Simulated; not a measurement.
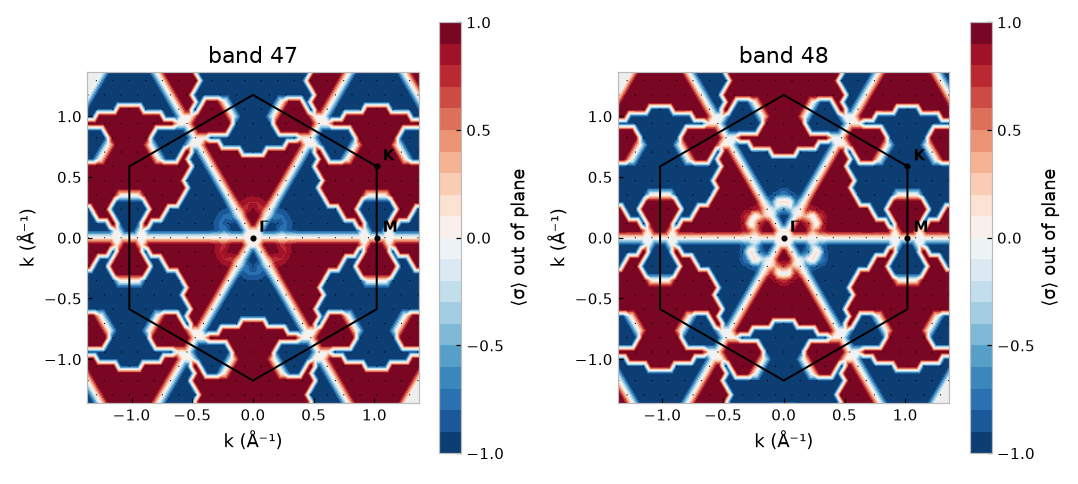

Spin texture of a Te2Mo monolayer (space group of the slab cell P-6m2) in the plane k₃ = 0, seen along b₁ × b₂: arrows give the in-plane part of ⟨σ⟩, colours the part out of the plane.

Computed with an electronic-structure code, DFT PBE, spin-orbit coupling, plane waves, PAW; levels and slopes on a dense k mesh at the converged density. Non-magnetic. k mesh for the levels: 30×30×1. Cell and positions as given, without relaxation. The cell comes from a database of computed structures, not from a measurement.

How is the spin locked to momentum in these bands?

Band 47 (conduction band): the spin expectation value has a mean length of 0.8, almost wholly out of the plane; its out-of-plane part is +1.0 at the labelled K point and −1.0 at the opposite point, so spin is locked to the valley. Band 48 (conduction band): the spin expectation value has a mean length of 0.8, almost wholly out of the plane; its out-of-plane part is −1.0 at the labelled K point and +1.0 at the opposite point, so spin is locked to the valley.

Why are these bands spin-split?

The structure has no inversion centre, so spin-orbit coupling splits the pair at general k (symmetry can keep it degenerate on some lines and at time-reversal-invariant points), and the spin at −k is opposite to that at k. Bands 47 and 48 lie up to 0.11 eV apart in this plane.

Cost: the run behind this (3 atoms in its input) took 11 min of wall time on one thread of Arm Neoverse V2, with a peak memory of 1.7 GiB. Command: `dft run input.yaml --threads 1 --pin off --max-ram 3072MiB --backend cpu --events-out ev --progress --plain --runs-dir out`. The host was shared, so the time is rough. The program was a development build.
